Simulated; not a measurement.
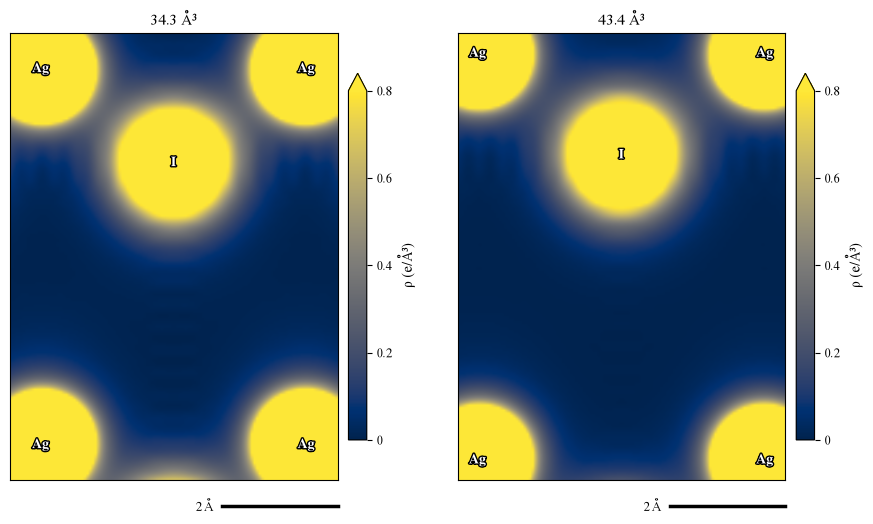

AgI. The valence electron density of cells scaled evenly to different volumes (given per atom above each panel), on the (010) plane of each (indices in the axes of the cell below), at one length scale and on one colour scale.

A structure from a database of computed crystals, not necessarily the ambient phase.

Level of theory: DFT PBE, scalar-relativistic, plane waves, PAW.

The largest cell:

```yaml
crystal:
  lattice:
    - [4.96598, 0.00000, 0.00000]
    - [0.00000, 4.96598, 0.00000]
    - [0.00000, 0.00000, 7.03190]
  atoms:
    - { symbol: Ag, position: [0.50000, 0.00000, 0.25000] }
    - { symbol: Ag, position: [0.00000, 0.50000, 0.75000] }
    - { symbol: I, position: [0.00000, 0.00000, 0.00000] }
    - { symbol: I, position: [0.50000, 0.50000, 0.50000] }
```

| volume (Å³/atom) | Ag–I contact in the plane (Å) | ρ at its midpoint (e/Å³) | pressure (GPa) | gap on the mesh (eV) | 
| --- | --- | --- | --- | --- |
| 34.26 | 2.813 | 0.334 | 1.9 | 1.34 | 
| 40.95 | 2.985 | ? | ? | ? | 
| 43.35 | 3.042 | 0.229 | −2.9 | 1.37 | 

### What values belong in the row with question marks?

Over the known rows ln ρ falls by 1.65 per Å of Ag–I distance (the line through the two), which gives 0.252 e/Å³ at 2.985 Å; the calculation gives 0.251 e/Å³. For the pressure, a straight line in volume between the neighbouring rows gives −1.6 GPa; the calculation gives −2.2, lower because pressure rises ever faster on compression. For the gap on the mesh, a straight line in volume between the neighbouring rows gives 1.36 eV; the calculation gives 1.36.

Cost: 3 timed runs behind this (PBE single point; inputs of 4 atoms) took 8.7 to 11 s of wall time each, on one thread (processor not recorded). Launch command: `dft run input.yaml --threads 1 --pin off --max-ram 1331MiB --backend cpu --events-out ev --progress --plain --runs-dir out`. The program was a development build.
